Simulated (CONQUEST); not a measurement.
**Energy of BN along an even scaling of the cell**

System: BN (P6₃/mmc, 8 atoms in the cell).
Method: Kohn-Sham DFT of a periodic cell, PBEsol, PseudoDojo NC PBEsol, no spin polarisation (CONQUEST 1.3).

The 7 runs differ only in the geometry, by an even scaling of the cell at fixed fractional positions. The structure derives from an entry of the Crystallography Open Database.

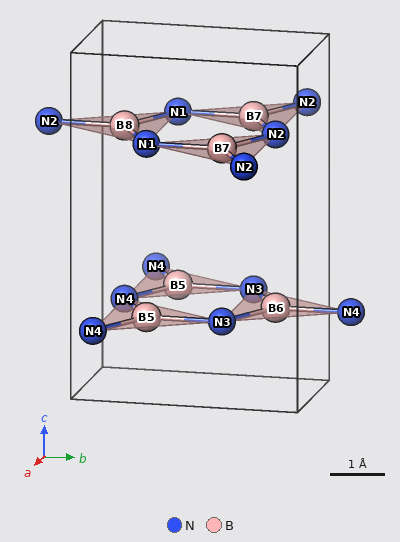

Figure 1. The structure of run 4 (polyhedral view of the cell of the calculation, seen slightly off an axis; polyhedra are completed across the faces of the cell; atoms are numbered from 1 in the order of the input). An atom can appear more than once, as a periodic image.

### Input of run 4
```
IO.Title BN
IO.Coordinates coords.dat
IO.FractionalAtomicCoords T
IO.Iprint 2
IO.Iprint_init 1
General.NumberOfSpecies 2
General.PseudopotentialType hamann
AtomMove.TypeOfRun static
AtomMove.FullStress T
Grid.PointsAlongX 32
Grid.PointsAlongY 48
Grid.PointsAlongZ 72
DM.SolutionMethod diagon
Diag.MPMesh T
Diag.GammaCentred T
Diag.MPMeshX 11
Diag.MPMeshY 6
Diag.MPMeshZ 4
Diag.kT 0.00183747
minE.SCTolerance 1e-6
SC.MaxIters 100
IO.AtomChargeOutput T
%block ChemicalSpeciesLabel
1 14.010 N
2 10.810 B
%endblock
```

Command:
```bash
OMP_NUM_THREADS=1 Conquest
```

Lattice vectors (Å) and fractional positions of run 4:
```
   2.498240    0.000000    0.000000
   0.000000    4.327079    0.000000
   0.000000    0.000000    6.635700
N   0.000000  0.333333  0.750000
N   0.500000  0.833333  0.750000
N   0.000000  0.666667  0.250000
N   0.500000  0.166667  0.250000
B   0.000000  0.333333  0.250000
B   0.500000  0.833333  0.250000
B   0.000000  0.666667  0.750000
B   0.500000  0.166667  0.750000
```

Run 2 has the same physical settings and fractional positions; its lattice vectors (Å) are:
```
   2.464476    0.000000    0.000000
   0.000000    4.268597    0.000000
   0.000000    0.000000    6.546017
```

### Results, with one run withheld

```csv
run,volume per atom (Å³),"free energy per atom, from the lowest run given (meV)",pressure (GPa),gap on the mesh (eV)
1,8.429,50.94,23.72,4.20
2,8.608,?,?,?
3,8.787,12.68,10.90,4.16
4,8.967,3.51,5.61,4.14
5,9.146,0.00,0.60,4.12
6,9.325,1.98,−4.06,4.09
7,9.505,8.86,−8.27,4.07
```

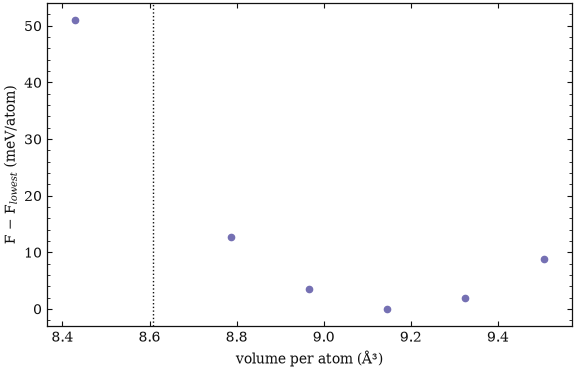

Figure 2. Free energy per atom of the runs given; the dotted line marks run 2.

What should run 2 give?

A cubic polynomial in V^(−2/3) (the Birch–Murnaghan form), fitted to the 6 runs given, misses them by at most 0.08 meV per atom. With x = V^(−2/3) − 0.23087 Å⁻², it reads F = 1.9839 + 1533.6 x + 2.9606e+05 x² − 3.0842e+05 x³ (meV per atom). At run 2 it gives 28.34 meV per atom, and the run itself gives 28.23. The slope of the fit gives a pressure −dF/dV of 17.01 GPa there, and the run prints 17.07 GPa. The two needn't agree exactly: the fit is approximate, and the printed stress is taken on a finite basis. The fit has its minimum at 9.168 Å³ per atom, where V d²F/dV² gives 242 GPa. Cell shape and fractional positions are held, so this is the stiffness under even scaling; the relaxed bulk modulus wasn't computed and can be far lower in a crystal of layers, chains or molecules like this one. The gap on the mesh goes, without turning, from 4.20 eV in run 1 to 4.07 eV in run 7; run 2 has 4.18 eV. These are gaps of this functional on this mesh, which can miss the band edges; they aren't the measured gap.

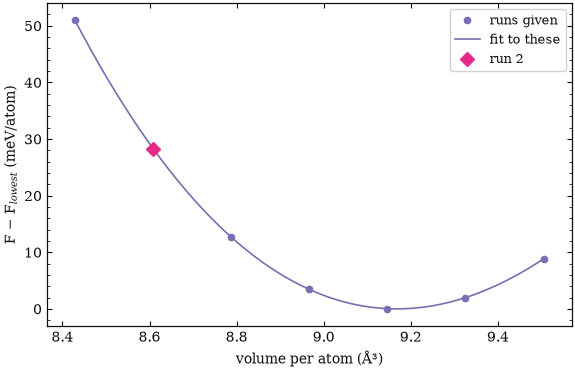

Figure 3. The fit and the withheld run.

### Some lines of the output (run 2)
```
[...]
      Using Fermi-Dirac smearing
          DFT Total Energy                 :       -53.200050051570329 Ha
          DFT Total Energy                 :       -53.405470477209143 Ha
          DFT Total Energy                 :       -53.421213701871530 Ha
          DFT Total Energy                 :       -53.421772115166931 Ha
          DFT Total Energy                 :       -53.421784680615453 Ha
          DFT Total Energy                 :       -53.421784711492073 Ha
          DFT Total Energy                 :       -53.421784711638225 Ha
      |* DFT total energy        =       -53.421784711638225 Ha
    force: Average pressure:     17.06571456 GPa
```

Notes: With a small basis of atomic orbitals these values can differ much from converged plane-wave results.

Timing: 7 timed runs behind this (PBEsol equation of state) took 5.9 to 7.1 min of wall time each (median 6.3 min), on one thread of Intel Xeon at 2.5 GHz (Skylake/Cascade Lake). The hosts were shared, so the times are rough.
